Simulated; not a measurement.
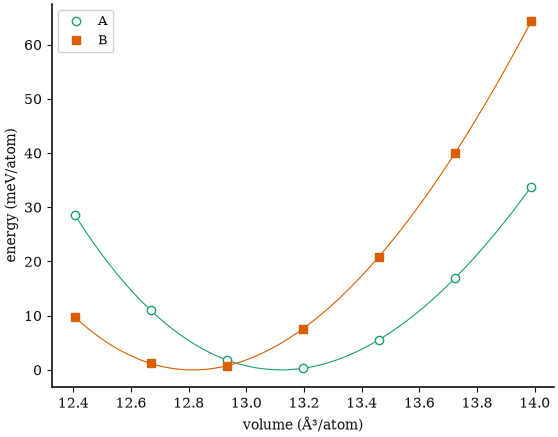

The figure compares two calculations of the energy against volume, each curve from its own zero. The first is for AlRh, space group Pm-3m (No. 221).

The cell holds 2 atoms.

Method: all-electron LAPW DFT, no spin polarisation; energies at scaled volumes of the given cell, shape and fractions fixed, counted from the fit's minimum, third-order Birch-Murnaghan fit. Level: PBEsol.

k mesh 9×9×9; occupations Fermi–Dirac; smearing width 0.05 eV; potentials all electron LAPW, scalar relativistic; program settings basis error eV/atom 0.001.

In the second, the level changes from PBEsol to LDA.

**Which of A and B is the second calculation, and what did the change do?**

B. The equilibrium volume falls from 13.12 to 12.81 Å³/atom (−2.4 %) and the bulk modulus rises from 212 to 225 GPa (+6.1 %).

V0 and the bulk modulus come from third-order Birch–Murnaghan fits.

Wall time of the runs with 2 atoms in the input: LDA equation of state, 47 s; PBEsol equation of state, 51 s. They ran on one thread of Intel Xeon at 2.7 GHz. The times give a sense of scale, and aren't a controlled comparison. The hosts were shared, so the times are rough. The program was a development build.
